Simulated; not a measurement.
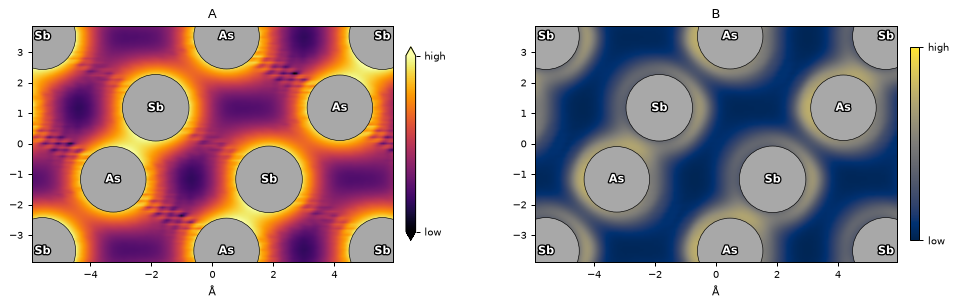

SbAs: 2 fields on the (110) plane of the conventional cell, with unlabelled colour scales. Grey discs cover the atomic cores.

Space group R3m; a cell that goes back to a database of computed crystals (as listed there, or changed since), not necessarily the ambient phase.

All numbers below come from Kohn-Sham DFT of a periodic cell, PBEsol, PseudoDojo PBEsol.

### The panels show electron localisation function and valence pseudo-density in some order. Assign them.

Panel A: valence pseudo-density. Panel B: electron localisation function. From the grid: Sb–As (2.73 Å): ρ at the midpoint is about 0.4 e/Å³; the ELF peaks at about 0.70 between the atoms.

Cost: the PBEsol single point behind this (2 atoms in its input) took 9.4 s of wall time on 2 threads of AMD EPYC 7B13 (Zen 3), with a peak memory of 0.52 GiB. The host was shared with other jobs. The program was a development build.
